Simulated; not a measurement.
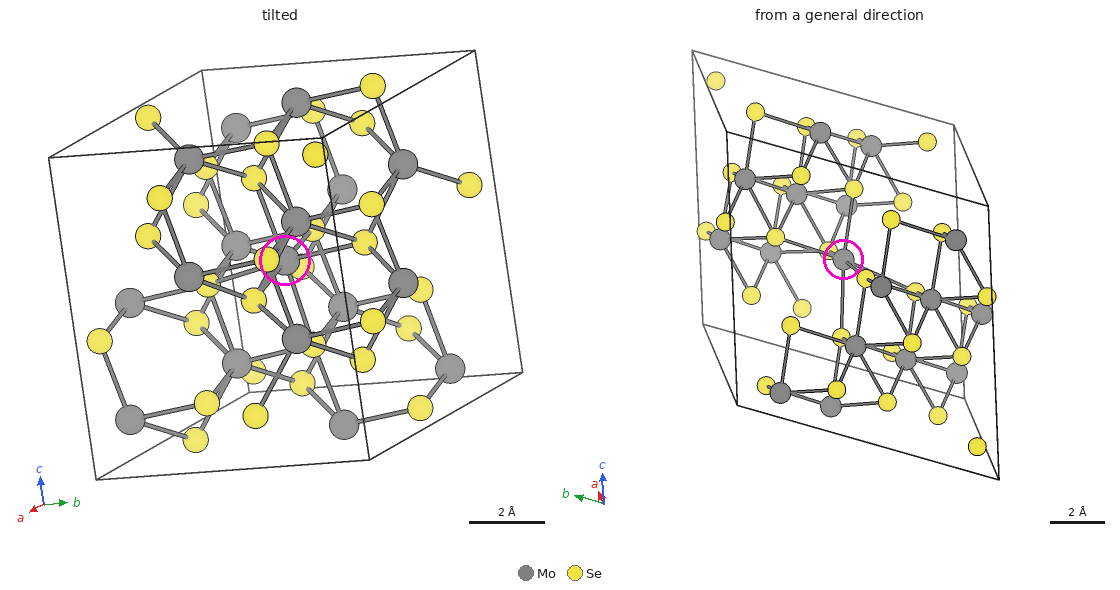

The figure gives a ball-and-stick picture of the atoms, viewed slightly off an axis and from a general direction. The frame is the supercell; atoms at its boundary are shown with their periodic copies. The host is MoSe$_{2}$, in a cell of 39 sites, and the cell is neutral. A ring marks the defect's site.

### Name the defect and give its surroundings.

An interstitial molybdenum atom. It is bonded to six Se at about 2.7 to 2.9 Å. Some metal-metal contacts may not be counted.

Electronic-structure method: unnamed code, DFT PBE, scalar-relativistic, plane waves, PAW. Parameters: an energy cutoff of 420 eV, k-point mesh 2×2×2, Gaussian smearing of 0.01 eV, collinear spins.

### Is the defect spin-polarised?

Yes, a net moment of 6.0 μB per cell in this solution.

The atoms were relaxed in the host's cell with the program, DFT PBE, scalar-relativistic, plane waves, PAW.

The PBE relaxation behind this (40 atoms in its input) took 5.7 min (wall time) on 4 threads of Arm Neoverse V1, with a peak memory of 6 GiB. The machine was shared with other jobs. The program was a development build.
